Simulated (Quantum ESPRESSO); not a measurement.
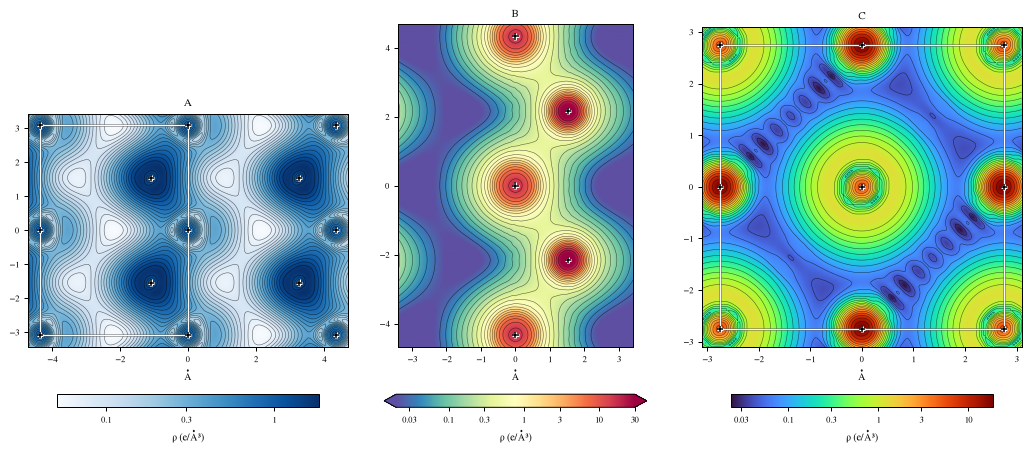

The valence charge density (pseudo) of 3 systems, each on a plane through atoms (crosses mark nuclei in the plane).

Level of theory: Kohn-Sham DFT of a periodic cell, PBE, SSSP 1.3 efficiency PBE (Quantum ESPRESSO).

System 1: GaSb, the (110) plane of the conventional cell. Space group F-43m; computed pressure about 2 GPa in this cell.

System 2: LiBr, the (001) plane of the conventional cell. Space group Fm-3m.

System 3: SiC, the (110) plane of the conventional cell. Space group F-43m; computed pressure about 3 GPa in this cell.

Match each panel to its system.

Panel A is system 3, SiC: the plane holds Si and C. Si–C (1.89 Å): the density is about 0.89 e/Å³ at the midpoint. Panel B is system 1, GaSb: the plane holds Sb and Ga. Ga–Sb (2.65 Å): ρ is about 0.42 e/Å³ halfway. Panel C is system 2, LiBr: the plane holds Br and Li. Li–Br (2.75 Å): the density is about 0.2 e/Å³ at the midpoint.

Time and hardware: 3 timed runs behind this (PBE single point; inputs of 2 atoms) needed 12 to 85 s of wall time each, on one thread of various AMD EPYC and Intel Xeon processors. The hosts were shared, so the times are rough. The version of Quantum ESPRESSO was 7.5.
